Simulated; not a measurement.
Mo14Se27O (charge +1): geometry relaxation (part 3 of 3)

The same run, continued: Mo14Se27O (defect cell, 42 atoms in the cell, total charge +1); DFT PBE+D3(BJ), scalar-relativistic, plane waves, PAW, spin-polarised; cutoff 420 eV, 2×2×2 k-mesh, Gaussian smearing of 0.01 eV, collinear spins. The structure derives from an entry of the Crystallography Open Database.

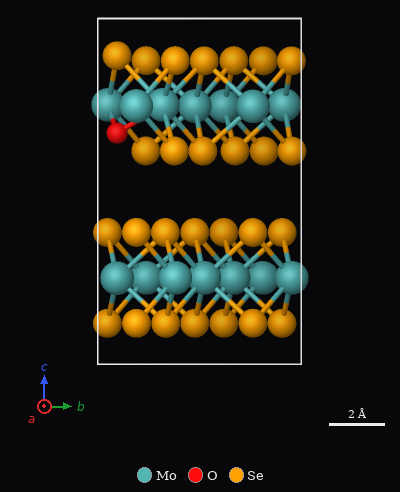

Figure 1. The geometry at step 4 of the log (ball-and-stick view of the cell of the calculation, along the a axis).

### Output, continued
```
  k-point 7 ↓: bands = ["-48.9220", "-48.9001", "-48.8999", "-48.6912", "-48.6861", "-48.6820", "-48.6756", "-48.6361", "-48.6347", "-48.6253", ... 171 levels left out ..., "-22.7285", "-22.7166", "-22.6929", "-22.6898", "-22.6869", "-22.6661", "-22.6549", "-22.6546", "-22.6249", "-22.6240", "-6.4086", "-1.7346", "-1.7291", "-1.7085", "-1.5870", "-0.9982", "-0.9764", "-0.9519", "-0.8944", "-0.8655", "-0.8465", "-0.8009", "-0.6998", "-0.4570", "-0.4242", "-0.4059", "-0.3793", "-0.3305", "-0.2879",
      "-0.2214", "-0.2084", "-0.1572", "-0.1429", "-0.1333", "-0.0610", "-0.0326", "-0.0275", "0.0279", "6.3096", "6.3869", "6.6270", "6.6622", "6.7920", "6.9313", "6.9871", "7.0004", "7.0140", "7.0252", "7.0348", "7.0593", "7.1190", "7.1546", "7.1801", "7.1830", "7.1955", "7.1966", "7.2104", "7.2824", "7.6227", "7.8042", "7.8722", "7.9179", "7.9413", "7.9855", "8.2252", "8.2696", "8.2772", "8.3360", "8.3629",
      "8.4198", "8.5223", "8.5566", "8.6124", "8.8205", "8.8513", "8.9993", "9.0083", "9.0195", "9.0432", "9.0572", "9.1847", "9.2485", "9.2605", "9.4090", "9.4146", "9.4467", "9.4590", "9.4951", "9.5045", "9.5131", "9.5285", "9.5450", "9.5550", "9.5787", "9.8267", "10.0410", "10.1110", "10.1565", "10.1626", "10.1759", "10.1850", "10.1939", "10.2064", "10.2234", "10.3366", "10.3912", "10.4506", "10.4995", "10.5124",
      "10.5184", "10.5637", "10.6429", "10.6649", "10.8269", "10.8293", "10.8892", "10.9867", "11.1198", "11.1838", "11.2522", "11.3134", "11.3746", "11.3960", "11.4206", "11.4287", "11.4417", "11.4919", "11.5704", "11.7194", "11.7385", "11.7724", "11.8352", "11.8643", "11.9319", "11.9579", "11.9696", "13.7755", "13.8335", "13.8774", "13.9264", "13.9334", "13.9790", "13.9901", "13.9923", "14.0654", "14.0899", "14.1490", "14.1547", "14.1717",
      "14.1808", "14.2677", "14.2895", "14.3430", "14.3573", "14.4041", "14.4435", "14.5743", "14.5962", "14.6431", "14.6826", "14.7042", "14.7175", "14.7345", "14.7729", "14.7834", "14.7976", "14.8529", "14.9206", "15.0249", "15.0850", "15.1145", "15.1233", "15.1758", "15.2779", "15.2930", "15.3587", "15.5497", "15.5642", "15.6723", "15.7314", "15.7410", "15.8086", "15.9436", "16.0438", "16.1333", "16.1392", "16.1506", "16.1938", "16.2429",
      "16.2798", "16.3987", "16.4734", "17.8733", "18.0148", "18.6451", "18.7033", "18.7306", "19.0600", "19.0858", "19.2710"]
--- Relaxed structure (4 steps of the walk, 3 accepted, 0 SCFs on fresh bases) ---
  F+E_penalty+E_count = -217675.34455121 eV   max|allowed force component| = 1.945e-3 eV/Å
  atoms:
    - { symbol: Mo, position: [0.4766510184322336, 0.09552599920740427, 0.24873003079975153] }
    - { symbol: Mo, position: [0.6191705833266203, 0.5233883336824999, 0.24967953919266966] }
    - { symbol: Mo, position: [0.1909572423919565, 0.23842385630721302, 0.24971575725639522] }
    - { symbol: Mo, position: [0.7619946231532201, 0.9529806125026705, 0.24967443255089705] }
    - { symbol: Mo, position: [0.3336906519366603, 0.6669483872863402, 0.24971805206693617] }
    - { symbol: Mo, position: [0.9051655433171847, 0.3811049848458661, 0.24972107467855326] }
    - { symbol: Mo, position: [0.04870826587723548, 0.8101202028422657, 0.24967727504739354] }
    - { symbol: Mo, position: [0.6562955202830392, 0.31917044470053835, 0.7501165992623292] }
    - { symbol: Mo, position: [0.8098740901089919, 0.7622102722766598, 0.7457490595207595] }
    - { symbol: Mo, position: [0.38252718097468946, 0.47733877027933885, 0.7468257437920276] }
    - { symbol: Mo, position: [0.9523395090881691, 0.18953930300864302, 0.7468209099831563] }
    - { symbol: Mo, position: [0.5204096468902659, 0.915782981194494, 0.7501112482021622] }
    - { symbol: Mo, position: [0.09469005664623967, 0.6196998746599666, 0.7468216098991979] }
    - { symbol: Mo, position: [0.2528864278467477, 0.0516431864041702, 0.7501177323043976] }
    - { symbol: O, position: [0.47652626947155324, 0.09552897422103505, 0.6682994135431388] }
    - { symbol: Se, position: [0.6186800677687873, 0.5163699581535441, 0.6164371755375326] }
    - { symbol: Se, position: [0.1956107216891178, 0.23608177468980784, 0.6167330526479031] }
    - { symbol: Se, position: [0.7552112723281053, 0.953376520103414, 0.6164320015532442] }
    - { symbol: Se, position: [0.3359757635098708, 0.6740653618847628, 0.6167362211214784] }
    - { symbol: Se, position: [0.8979905049118897, 0.37644881853264, 0.6167230102905055] }
    - { symbol: Se, position: [0.055689644065723826, 0.8168361380706031, 0.6164270885650557] }
    - { symbol: Se, position: [0.6678869450342294, 0.334409313732349, 0.11805609239956225] }
    - { symbol: Se, position: [0.8099491237109451, 0.7621702304878211, 0.1185051075568805] }
    - { symbol: Se, position: [0.3813675398419573, 0.4765594742988375, 0.11815587066946104] }
    - { symbol: Se, position: [0.9529369490946674, 0.19075655700369237, 0.11813776034878487] }
    - { symbol: Se, position: [0.5242622805706357, 0.9042378557924704, 0.11806364318470687] }
    - { symbol: Se, position: [0.09555475848311358, 0.6191750249468841, 0.11815261035107347] }
    - { symbol: Se, position: [0.23771624574454714, 0.04785474946660859, 0.1180722466930712] }
    - { symbol: Se, position: [0.47652139220855283, 0.09552861555061182, 0.8922809545058349] }
    - { symbol: Se, position: [0.6212933643120622, 0.5232524559749936, 0.877421734409855] }
    - { symbol: Se, position: [0.19136111010512796, 0.2375754735302547, 0.8779645950859881] }
    - { symbol: Se, position: [0.7594806236449908, 0.9507715278121966, 0.8774224217919063] }
    - { symbol: Se, position: [0.3344715074240414, 0.668318263657833, 0.8779606238566486] }
    - { symbol: Se, position: [0.9037368268179795, 0.38069373198344614, 0.8779730718634432] }
    - { symbol: Se, position: [0.048811225092963956, 0.8125683081146959, 0.8774275649085023] }
    - { symbol: Se, position: [0.6664236150113645, 0.33260583692859835, 0.38090537316394435] }
    - { symbol: Se, position: [0.8099532892183551, 0.7621744851882586, 0.3808254832167793] }
    - { symbol: Se, position: [0.3814829874150406, 0.4765588997885381, 0.3811846300054501] }
    - { symbol: Se, position: [0.9528199300387228, 0.19063672794783468, 0.38120339791909885] }
    - { symbol: Se, position: [0.5239282843794404, 0.9057032185018388, 0.3808921192804262] }
    - { symbol: Se, position: [0.0955548659039315, 0.6192938411899187, 0.3811903093596945] }
    - { symbol: Se, position: [0.23951328782902861, 0.04819506054844035, 0.3808846741134008] }
--- Löwdin populations: 42 sites ---
  site symbol       q [e]    m [muB]
     0     Mo     13.7460     0.0148
     1     Mo     13.7457     0.0185
     2     Mo     13.7473     0.0140
     3     Mo     13.7457     0.0184
     4     Mo     13.7473     0.0140
     5     Mo     13.7474     0.0140
     6     Mo     13.7456     0.0186
     7     Mo     13.5660     0.0079
     8     Mo     13.7411     0.0146
     9     Mo     13.7440     0.0112
    10     Mo     13.7440     0.0112
    11     Mo     13.5660     0.0079
    12     Mo     13.7441     0.0110
    13     Mo     13.5660     0.0078
    14      O      6.5420    -0.0001
    15     Se     16.0145     0.0007
    16     Se     16.0156     0.0014
    17     Se     16.0145     0.0007
    18     Se     16.0156     0.0013
    19     Se     16.0156     0.0014
    20     Se     16.0145     0.0007
    21     Se     16.0080     0.0013
    22     Se     16.0127    -0.0001
    23     Se     16.0117     0.0008
    24     Se     16.0116     0.0008
    25     Se     16.0081     0.0012
    26     Se     16.0117     0.0008
    27     Se     16.0081     0.0012
    28     Se     16.0219     0.0034
    29     Se     16.0013    -0.0001
    30     Se     16.0071     0.0003
    31     Se     16.0013    -0.0001
    32     Se     16.0071     0.0003
    33     Se     16.0070     0.0003
    34     Se     16.0013    -0.0000
    35     Se     15.9996     0.0017
    36     Se     16.0080    -0.0007
    37     Se     16.0053     0.0011
    38     Se     16.0053     0.0011
    39     Se     15.9996     0.0016
    40     Se     16.0053     0.0011
    41     Se     15.9996     0.0016
  spilling = 0.003681 (of n_electrons = 633.000000)
```

### Trajectory as extended XYZ (Å, eV, eV/Å), 2 of the 4 frames kept, from step=1 to step=4
```
42
Lattice="-1.6384 -8.5131 0.0000 8.1918 2.8377 0.0000 0.0000 0.0000 12.7315" Properties=species:S:1:pos:R:3:forces:R:3 step=1 energy=-217675.33568
Mo    0.0011   -3.7855    3.1627    0.0035  -0.0069   0.0108
Mo    3.2770   -3.7860    3.1771   -0.0663   0.0046   0.0014
Mo    1.6393   -0.9480    3.1771   -0.0008  -0.0079   0.0016
Mo    6.5544   -3.7845    3.1771    0.0410   0.0489  -0.0003
Mo    4.9164   -0.9477    3.1771    0.0146   0.0037   0.0005
Mo    1.6393   -6.6229    3.1771   -0.0125   0.0128   0.0020
Mo    6.5553    1.8896    3.1771    0.0185  -0.0565   0.0011
Mo    1.5442   -4.6962    9.5466   -0.0360   0.2661   0.1239
Mo    4.9165   -4.7315    9.4984    0.0199  -0.0021  -0.0271
Mo    3.2829   -1.9045    9.5121    0.0010   0.0185  -0.0210
Mo   -0.0102   -7.5679    9.5121    0.0483  -0.0290  -0.0228
Mo    6.6568   -1.8264    9.5484   -0.2108  -0.1671   0.0508
Mo    4.9235    0.9533    9.5121   -0.0563  -0.0189  -0.0232
Mo    0.0115   -2.0185    9.5578   -0.0477   0.3040  -0.1645
O     0.0009   -3.7872    8.5129    0.0880  -0.0469  -0.0989
Se    3.2174   -3.8015    7.8470    0.0017  -0.0181   0.0409
Se    1.6142   -0.9928    7.8527   -0.0218  -0.0469   0.0734
Se    6.5714   -3.7251    7.8470    0.0050   0.0224   0.0494
Se    4.9682   -0.9476    7.8527    0.0316   0.0123   0.0420
Se    1.6138   -6.5786    7.8528   -0.0075  -0.0680  -0.0271
Se    6.5990    1.8452    7.8469    0.0513  -0.0407   0.0928
Se    1.6458   -4.7353    1.4998    0.0095  -0.0011   0.0250
Se    4.9161   -4.7314    1.5028    0.0013   0.0004   0.0253
Se    3.2779   -1.8938    1.5016    0.0075   0.0016   0.0213
Se    0.0009   -7.5691    1.5016   -0.0023  -0.0085   0.0211
Se    6.5479   -1.8972    1.4998   -0.0062  -0.0064   0.0262
Se    4.9161    0.9443    1.5016   -0.0046   0.0054   0.0211
Se    0.0013   -1.8862    1.4998   -0.0039   0.0070   0.0252
Se    0.0014   -3.7855   11.3540    0.0749  -0.0947   0.1386
Se    3.2686   -3.8055   11.1768   -0.0277  -0.0272  -0.0695
Se    1.6317   -0.9547   11.1819    0.0074  -0.0184  -0.0190
Se    6.5424   -3.7674   11.1768    0.0123   0.0536  -0.0677
Se    4.9265   -0.9515   11.1819    0.0340  -0.0008  -0.0545
Se    1.6379   -6.6128   11.1818    0.0061  -0.0583   0.0018
Se    6.5768    1.8916   11.1768    0.0248  -0.0356  -0.0418
Se    1.6304   -4.7268    4.8483    0.0314  -0.0115  -0.0305
Se    4.9161   -4.7314    4.8515    0.0014   0.0000  -0.0246
Se    3.2778   -1.8943    4.8514    0.0092  -0.0013  -0.0126
Se    0.0005   -7.5688    4.8514   -0.0056  -0.0088  -0.0124
Se    6.5629   -1.8881    4.8483   -0.0257  -0.0204  -0.0320
Se    4.9166    0.9444    4.8513   -0.0031   0.0085  -0.0117
Se    0.0017   -1.9038    4.8483   -0.0057   0.0320  -0.0336
42
Lattice="-1.6384 -8.5131 0.0000 8.1918 2.8377 0.0000 0.0000 0.0000 12.7315" Properties=species:S:1:pos:R:3:forces:R:3 step=4 energy=-217675.34455
Mo    0.0016   -3.7867    3.1667   -0.0007   0.0016  -0.0007
Mo    3.2731   -3.7859    3.1788    0.0011   0.0013  -0.0002
Mo    1.6403   -0.9491    3.1793    0.0006  -0.0010   0.0000
Mo    6.5582   -3.7827    3.1787    0.0005  -0.0005   0.0002
Mo    4.9168   -0.9481    3.1793   -0.0010   0.0009  -0.0002
Mo    1.6389   -6.6243    3.1793    0.0001  -0.0014  -0.0006
Mo    6.5565    1.8842    3.1788    0.0000  -0.0004   0.0001
Mo    1.5393   -4.6814    9.5501   -0.0013   0.0013   0.0008
Mo    4.9170   -4.7316    9.4945   -0.0002   0.0000   0.0010
Mo    3.2835   -1.9020    9.5082   -0.0007  -0.0003   0.0014
Mo   -0.0076   -7.5695    9.5082   -0.0003   0.0007   0.0018
Mo    6.6493   -1.8316    9.5501    0.0005   0.0000   0.0013
Mo    4.9213    0.9524    9.5082    0.0015  -0.0010   0.0019
Mo    0.0087   -2.0063    9.5501   -0.0005  -0.0008   0.0005
O     0.0018   -3.7856    8.5085    0.0006   0.0002   0.0008
Se    3.2164   -3.8016    7.8482   -0.0003  -0.0007  -0.0005
Se    1.6134   -0.9953    7.8519   -0.0006  -0.0006  -0.0004
Se    6.5725   -3.7238    7.8481   -0.0001   0.0000  -0.0005
Se    4.9713   -0.9474    7.8520    0.0005  -0.0003  -0.0004
Se    1.6126   -6.5765    7.8518   -0.0006   0.0005  -0.0001
Se    6.6001    1.8438    7.8481    0.0009  -0.0001  -0.0002
Se    1.6452   -4.7368    1.5030    0.0001  -0.0002   0.0001
Se    4.9165   -4.7324    1.5088   -0.0003   0.0000   0.0001
Se    3.2790   -1.8943    1.5043   -0.0001   0.0000  -0.0001
Se    0.0014   -7.5712    1.5041    0.0000   0.0008  -0.0001
Se    6.5484   -1.8971    1.5031    0.0004  -0.0003   0.0001
Se    4.9156    0.9436    1.5043    0.0001   0.0003  -0.0002
Se    0.0026   -1.8879    1.5032    0.0000   0.0002   0.0002
Se    0.0018   -3.7856   11.3601    0.0002  -0.0006   0.0015
Se    3.2685   -3.8043   11.1709   -0.0005   0.0000  -0.0010
Se    1.6326   -0.9549   11.1778   -0.0002  -0.0005  -0.0012
Se    6.5442   -3.7675   11.1709    0.0004   0.0002  -0.0012
Se    4.9267   -0.9509   11.1778    0.0005  -0.0002  -0.0015
Se    1.6379   -6.6133   11.1779   -0.0007   0.0003  -0.0017
Se    6.5764    1.8903   11.1710    0.0005  -0.0004  -0.0013
Se    1.6328   -4.7295    4.8495    0.0006  -0.0002  -0.0003
Se    4.9166   -4.7324    4.8485   -0.0003   0.0002  -0.0002
Se    3.2788   -1.8953    4.8531    0.0000  -0.0001   0.0005
Se    0.0006   -7.5705    4.8533    0.0000   0.0007   0.0003
Se    6.5609   -1.8901    4.8493   -0.0003  -0.0004  -0.0004
Se    4.9165    0.9439    4.8531    0.0002   0.0003   0.0006
Se    0.0024   -1.9022    4.8492   -0.0001   0.0003  -0.0001
```

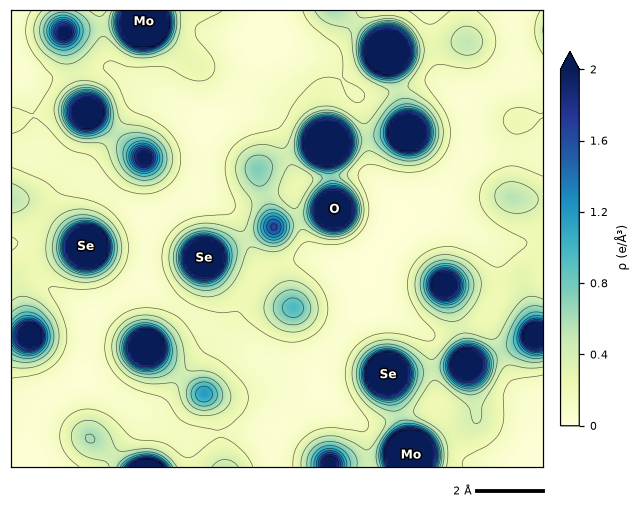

Figure 2. Valence electron density on the (111) plane of the calculation cell. The section cuts through Mo, O and Se sites. Mo–Se (2.53 Å): the density is about 0.53 e/Å³ at the midpoint. Away from the nuclei the density in this plane falls to 0.009 e/Å³ at its lowest. The plotted fields are those of the smooth pseudo-waves, so they aren't physical inside the PAW spheres.

This output came from the following input.

### The input
```yaml
crystal:
  lattice:
    - [-1.6383507306, -8.5131201182, 0.0]
    - [8.1917536532, 2.8377067061, 0.0]
    - [0.0, 0.0, 12.7315167154]
  atoms:
    - { symbol: Mo, position: [0.4764695914, 0.095423506, 0.2484131292] }
    - { symbol: Mo, position: [0.6193624878, 0.5239109124, 0.2495474407] }
    - { symbol: Mo, position: [0.190779634, 0.2382717766, 0.2495446828] }
    - { symbol: Mo, position: [0.7620620863, 0.952531778, 0.2495472029] }
    - { symbol: Mo, position: [0.3336235021, 0.6668905677, 0.2495446859] }
    - { symbol: Mo, position: [0.9050057328, 0.3811126271, 0.2495448179] }
    - { symbol: Mo, position: [0.047983059, 0.8098307381, 0.2495466166] }
    - { symbol: Mo, position: [0.6583722709, 0.3201815986, 0.7498386714], spin: 0.25 }
    - { symbol: Mo, position: [0.8098407311, 0.762142921, 0.746053711] }
    - { symbol: Mo, position: [0.3828240349, 0.4773194948, 0.7471333083] }
    - { symbol: Mo, position: [0.9520217001, 0.1891643807, 0.7471335181] }
    - { symbol: Mo, position: [0.5200824725, 0.9166370418, 0.7499840031], spin: 0.25 }
    - { symbol: Mo, position: [0.0946695106, 0.6199621991, 0.7471324101] }
    - { symbol: Mo, position: [0.2545401809, 0.0523147656, 0.7507191142], spin: 0.25 }
    - { symbol: O, position: [0.4766761634, 0.095442177, 0.6686506999], spin: 0.25 }
    - { symbol: Se, position: [0.6187111376, 0.5165079485, 0.6163436078] }
    - { symbol: Se, position: [0.1953198265, 0.2361146445, 0.6167957865] }
    - { symbol: Se, position: [0.7553226457, 0.95326673, 0.6163449499] }
    - { symbol: Se, position: [0.3358683659, 0.6736594448, 0.6167889104] }
    - { symbol: Se, position: [0.898313504, 0.3766615294, 0.6167975327] }
    - { symbol: Se, position: [0.0554758022, 0.8166572435, 0.6163393805] }
    - { symbol: Se, position: [0.667721392, 0.3344488026, 0.1178002787] }
    - { symbol: Se, position: [0.8098020587, 0.7620910832, 0.1180401893] }
    - { symbol: Se, position: [0.3812515088, 0.4764020977, 0.1179421975] }
    - { symbol: Se, position: [0.9526629771, 0.1906416824, 0.1179411233] }
    - { symbol: Se, position: [0.5242417131, 0.9041740479, 0.1177984595] }
    - { symbol: Se, position: [0.0954920105, 0.6192292548, 0.117941801] }
    - { symbol: Se, position: [0.2374455306, 0.0476521607, 0.1177996836] }
    - { symbol: Se, position: [0.476490696, 0.095469671, 0.8918040459] }
    - { symbol: Se, position: [0.6214509538, 0.5233060554, 0.8778844982] }
    - { symbol: Se, position: [0.1912934437, 0.237450873, 0.8782815001] }
    - { symbol: Se, position: [0.7593861993, 0.9505324501, 0.877881248] }
    - { symbol: Se, position: [0.3345383267, 0.668304899, 0.878282337] }
    - { symbol: Se, position: [0.9036747879, 0.3806842048, 0.8782805812] }
    - { symbol: Se, position: [0.0486720064, 0.8125944683, 0.8778852581] }
    - { symbol: Se, position: [0.6659812151, 0.3322204225, 0.3808083025] }
    - { symbol: Se, position: [0.809802992, 0.7620911258, 0.3810602482] }
    - { symbol: Se, position: [0.3813085287, 0.4763956528, 0.3810506767] }
    - { symbol: Se, position: [0.952600934, 0.1905852125, 0.3810515779] }
    - { symbol: Se, position: [0.5237553864, 0.9059133799, 0.3808105112] }
    - { symbol: Se, position: [0.0954994628, 0.6192931695, 0.3810502303] }
    - { symbol: Se, position: [0.2396741926, 0.0481396682, 0.3808083844] }
  host:
    lattice:
      - [3.2767014613, 0.0, 0.0]
      - [-1.6383507306, 2.8377067061, 0.0]
      - [0.0, 0.0, 12.7315167154]
    atoms:
      - { symbol: Mo, position: [0.3333333333, 0.6666666667, 0.25] }
      - { symbol: Mo, position: [0.6666666667, 0.3333333333, 0.75] }
      - { symbol: Se, position: [0.3333333333, 0.6666666667, 0.6184947772] }
      - { symbol: Se, position: [0.6666666667, 0.3333333333, 0.1184947772] }
      - { symbol: Se, position: [0.3333333333, 0.6666666667, 0.8815052228] }
      - { symbol: Se, position: [0.6666666667, 0.3333333333, 0.3815052228] }
total_charge: 1
basis:
  ecutwfc: 420
  xc_grid: 2
kpoints:
  mp_grid: { grid: [2, 2, 2], shift: [0.0, 0.0, 0.0] }
hamiltonian:
  xc: pbe
  dispersion: d3bj
scf:
  occupations: { method: gaussian, width: 0.01 }
output:
  forces: true
  stress: false
  eigenvalues: true
  populations: true
  charged_corrections:
    defect_position: [0.47619048, 0.0952381, 0.61849478]
    epsilon: [[17.6175, 0.0, 0.0], [0.0, 17.6175, 0.0], [0.0, 0.0, 9.031]]
  write_density: true
  write_potential: true
  elf: true
  volumetric_format: npy
magnetization:
  spin_polarized: true
relax:
  adjacent_minimum: "off"
  f_tol: 0.025
  max_steps: 60
```

Launch command:
```bash
dft run input.yaml --threads 8 --pin off --max-ram 22528MiB --backend cpu --events-out ev --progress --plain --runs-dir out
```

### Key numbers

| quantity | value |
| --- | --- |
| outcome | converged |
| electrons treated | 633 |
| free energy | −217675.3446 eV |
| Fermi energy | 12.056 eV |
| gap on the k-point mesh | none (metallic) |
| net moment of the cell | 0.21 μB |
| integrated absolute moment | 0.23 μB |
| final volume | 828.67 Å³ |
| largest force (length of the vector) at the end | 0.003 eV/Å |
| hardware | 8 threads of Arm Neoverse V1, 24 GiB of memory available, shared host |
| wall time | 9.1 min (CPU time 72 min) |
| peak memory | 11 GiB |

The cell is charged and computed with a neutralising background, so its energy and pressure depend on the cell and aren't those of a real crystal.
